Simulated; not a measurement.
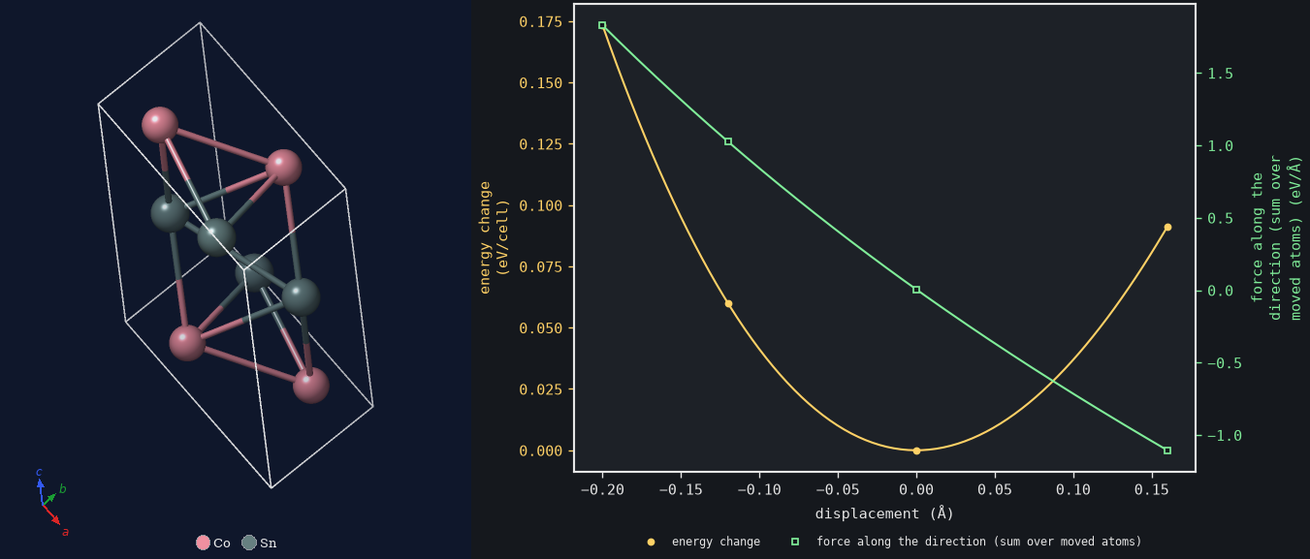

The figure shows the energy change and force along the direction (sum over moved atoms) against displacement for CoSn₂, space group I4/mcm (No. 140). The cell is drawn beside the plot.

Structure:
```
CELL_PARAMETERS angstrom
-3.13979 3.13979 2.69876
3.13979 -3.13979 2.69876
3.13979 3.13979 -2.69876
ATOMIC_POSITIONS crystal
Co 0.25000 0.25000 0.00000
Co 0.75000 0.75000 0.00000
Sn 0.66633 0.16633 0.83266
Sn 0.16633 0.33367 0.50000
Sn 0.33367 0.83367 0.16734
Sn 0.83367 0.66633 0.50000
```

Method: one atom of a crystal moved along a line, all else fixed, by plane-wave density functional theory with PAW datasets, free energies less that of the undisturbed cell; scalar-relativistic. Level: PBEsol, no spin polarisation.

```csv
setting,value
wave cutoff,420 eV
k mesh,12×12×12
occupations,Gaussian
smearing width,0.15 eV
k shift,"(0, 0, 0) (mesh steps)"
start,relaxed
moved atom,3
direction,"(0.7071, 0.7071, 0) (Cartesian unit vector)"
```

**Does the undistorted structure sit at the bottom of the curve?**

Yes: the energy rises on both sides of the starting structure, which is therefore a minimum along this path.

**How does the force along the direction (sum over moved atoms) vary with displacement?**

It falls from 1.83 eV/Å at displacement −0.20 Å to −1.11 eV/Å at 0.16 Å, and changes sign near 0.00 Å.

Caveats: no spin polarisation, a magnetic state may lie lower.

Cost: 4 of the runs behind this (PBEsol single point; inputs of 6 atoms) took 32 s to 3 min of wall time each, on 1 to 2 threads of Arm Neoverse V1 or Arm Neoverse V2. Launch command of the longest: `dft run input.yaml --threads 1 --pin off --max-ram 2560MiB --backend cpu --events-out ev --progress --plain --runs-dir out`. The hosts were shared with other jobs. The program was a development build.
